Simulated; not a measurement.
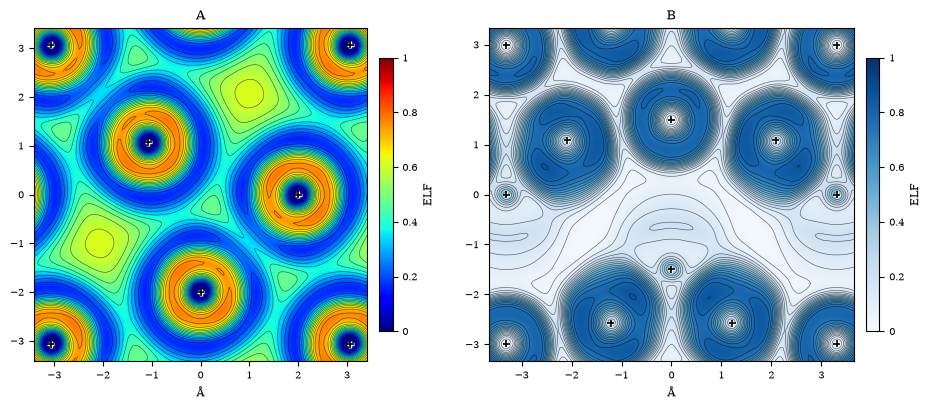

The electron localisation function of 2 systems, each on a plane through atoms (crosses mark nuclei in the plane).

All numbers below come from DFT PBEsol, scalar-relativistic, plane waves, PAW.

System 1: ZrSiO4, the (100) plane of the conventional cell. Space group I4₁/amd; PAW files of the earlier set (soft_1).

```cif
data_structure
_symmetry_space_group_name_H-M 'P 1'
_symmetry_Int_Tables_number 1
_cell_length_a 6.6162
_cell_length_b 6.6162
_cell_length_c 5.9782
_cell_angle_alpha 90.000
_cell_angle_beta 90.000
_cell_angle_gamma 90.000
_cell_volume 261.69
loop_
_atom_site_label
_atom_site_type_symbol
_atom_site_fract_x
_atom_site_fract_y
_atom_site_fract_z
_atom_site_occupancy
Zr1 Zr 0.00000 0.50000 0.25000 1
Zr2 Zr 0.50000 0.00000 0.75000 1
Zr3 Zr 0.00000 0.00000 0.00000 1
Zr4 Zr 0.50000 0.50000 0.50000 1
Si1 Si 0.50000 0.00000 0.25000 1
Si2 Si 0.00000 0.50000 0.75000 1
Si3 Si 0.00000 0.00000 0.50000 1
Si4 Si 0.50000 0.50000 0.00000 1
O1 O 0.00000 0.81561 0.31897 1
O2 O 0.50000 0.31561 0.81897 1
O3 O 0.68439 0.00000 0.06897 1
O4 O 0.18439 0.50000 0.56897 1
O5 O 0.00000 0.18439 0.31897 1
O6 O 0.50000 0.68439 0.81897 1
O7 O 0.31561 0.00000 0.06897 1
O8 O 0.81561 0.50000 0.56897 1
O9 O 0.50000 0.18439 0.43103 1
O10 O 0.00000 0.68439 0.93103 1
O11 O 0.18439 0.00000 0.68103 1
O12 O 0.68439 0.50000 0.18103 1
O13 O 0.00000 0.31561 0.93103 1
O14 O 0.50000 0.81561 0.43103 1
O15 O 0.31561 0.50000 0.18103 1
O16 O 0.81561 0.00000 0.68103 1
```

System 2: Ta2Si, the (001) plane of the conventional cell. Space group I4/mcm; a cell that goes back to a database of computed crystals (as listed there, or changed since), not necessarily the ambient phase; PAW files of the earlier set (soft_1).

```xyz
12
Lattice="6.1376 0.0000 0.0000 0.0000 6.1376 0.0000 0.0000 0.0000 5.0401" Properties=species:S:1:pos:R:3 pbc="T T T"
Ta    2.0681    1.0007    2.5201
Ta    5.1369    4.0696    0.0000
Ta    2.0681    5.1369    0.0000
Ta    5.1369    2.0681    2.5201
Ta    1.0007    2.0681    0.0000
Ta    4.0696    5.1369    2.5201
Ta    4.0696    1.0007    0.0000
Ta    1.0007    4.0696    2.5201
Si    0.0000    0.0000    1.2600
Si    3.0688    3.0688    3.7801
Si    0.0000    0.0000    3.7801
Si    3.0688    3.0688    1.2600
```

> Which map belongs to which system?

Panel A is system 2, Ta2Si: the plane holds Ta. Ta–Ta (2.83 Å): the ELF is about 0.35 at the midpoint. Panel B is system 1, ZrSiO4: the plane holds Zr, Si and O. Si–O (1.63 Å): the ELF peaks at about 0.85 between the atoms (a polar covalent bond).

Wall-clock times: PBEsol single point (6 atoms), 5.7 s on 4 threads of Arm Neoverse V2; PBEsol cell relaxation (12 atoms), 61 s on 4 threads of Arm Neoverse N1. Launch command: `dft run input.yaml --threads 4 --pin off --max-ram 8192MiB --backend cpu --events-out ev --progress --plain --runs-dir out`. Each time covers all that its run computed. The hosts were shared, so the times are rough. The program was a development build.
